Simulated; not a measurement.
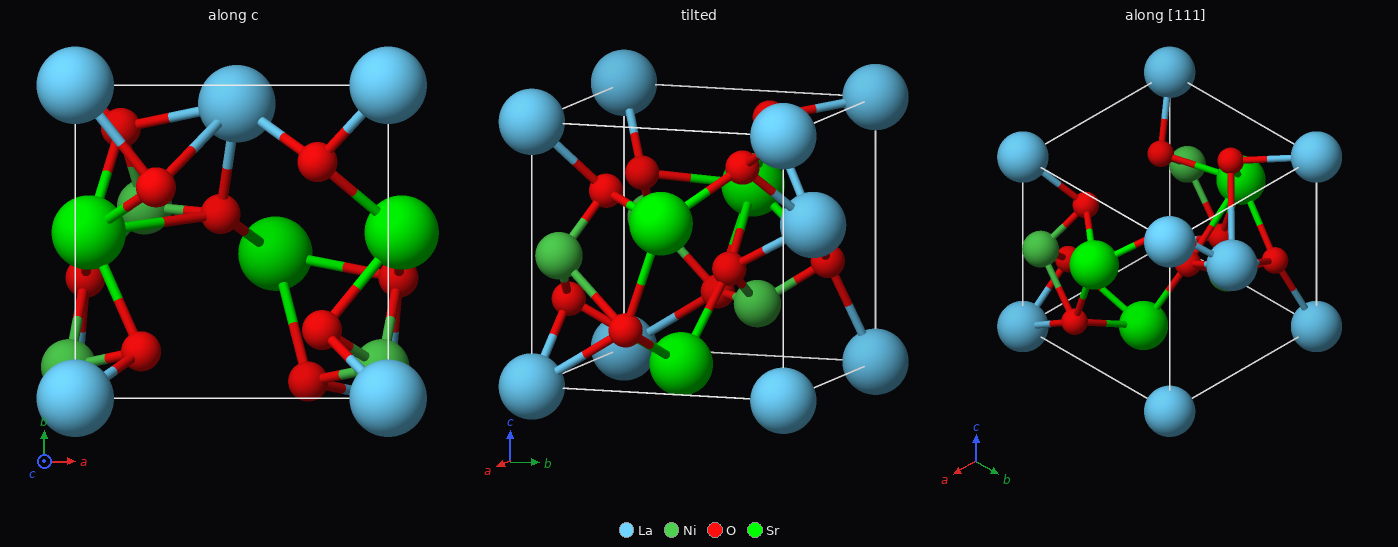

Ball-and-stick drawing of the structure, looking along the c axis, slightly off an axis and along [111]. The lines enclose the simulation cell; boundary atoms appear with their images.

Size of the cell: a = 6.121 Å, b = 6.121 Å, c = 6.121 Å, α = 90.00°, β = 90.00°, γ = 90.00°.

Q: Which compound is drawn?

A: SrLaNiO₄. The cell holds 2 Sr, 2 La, 2 Ni, 8 O, counting shared atoms by their share.

Q: Does this cell show the order of a crystal?

A: No. The atoms show no order inside the cell (space group P1); it is a periodic model of a disordered solid.

Origin of the cell: a structure based on an entry of the Materials Project. It was relaxed with the program, DFT PBE, scalar-relativistic, plane waves, PAW under a constraint or pressure on the cell, so some stress remains.

Run time: the PBE cell relaxation behind this (14 atoms in its input) took 17 s of wall time on 8 threads of Intel Xeon Platinum 8488C (Sapphire Rapids), with a peak memory of 0.5 GiB. The host was shared with other jobs. The program was a development build.
